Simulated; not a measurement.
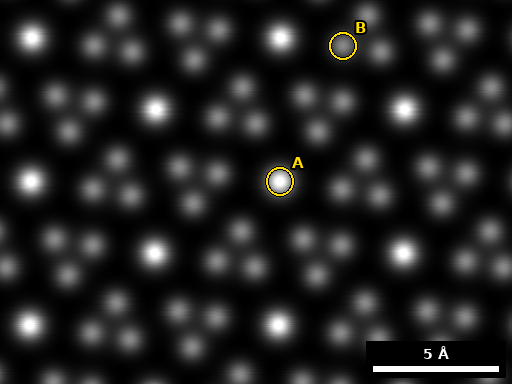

Integrated-DPC-like image of Ge (R-3, No. 148) along [001]. Simulated as the projected potential of neutral atoms (B = 0.5 Å²) blurred by a 0.64 Å probe, the thin-sample limit of integrated differential phase contrast. A slight drift was added. Structure: coordinates from a relaxation with DFT PBE, scalar-relativistic, plane waves, PAW.

Space group R-3:H (No. 148). a = 10.014 Å, b = 10.014 Å, c = 5.970 Å, α = 90.00°, β = 90.00°, γ = 120.00°
```csv
atom,site,symmetry,x,y,z
Ge,6c,3.,0.0000,0.0000,0.7144
Ge,18f,1,0.2672,0.2299,0.7602
```

**What lies under each ring?**

A: Ge (2 Ge per 5.97 Å along the beam; the brightest kind). B: Ge (1 Ge per 5.97 Å along the beam; about 50 % of the brightest peak). Brightness is counted from the darkest point of the image.

The PBE cell relaxation behind this (8 atoms in its input) needed 61 s (wall time) on 4 threads (processor not recorded). The program was a development build.
